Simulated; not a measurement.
Crystal: Rh, the input geometry of an electronic-structure calculation (not necessarily at equilibrium); the starting structure was generated, so it need not be a known form of this composition.

```
Rh
1.0
     3.07038    0.00000    0.00000
     0.00000    3.07038    0.00000
     0.00000    0.00000    3.07038
Rh
2
Direct
  0.00000 0.00000 0.00000
  0.50000 0.50000 0.50000
```

What does its first Brillouin zone look like, and which path through it is standard?

Answer. It has a body-centred cubic lattice (cI; extended symbol cI1). The zone is a rhombic dodecahedron in its combinatorial type: 12 faces (12 with 4 edges), 24 edges, 14 vertices. Path: Γ–H–N–Γ–P–H | P–N.

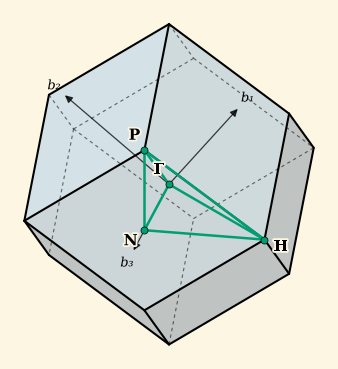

Labels and path follow the convention of Hinuma et al. (2017), as computed by seekpath; the arrows show the directions of the reciprocal primitive vectors b₁, b₂, b₃, in which coordinates are given; lengths include the factor 2π.

```
point   k₁    k₂   k₃  length of k (1/Å)
    Γ    0     0    0              0.000
    H  1/2  −1/2  1/2              2.046
    P  1/4   1/4  1/4              1.772
    N    0     0  1/2              1.447
```

The PBE single point with spin-orbit coupling behind this took 8.3 s of wall time on 4 threads (processor not recorded). The program was a development build.
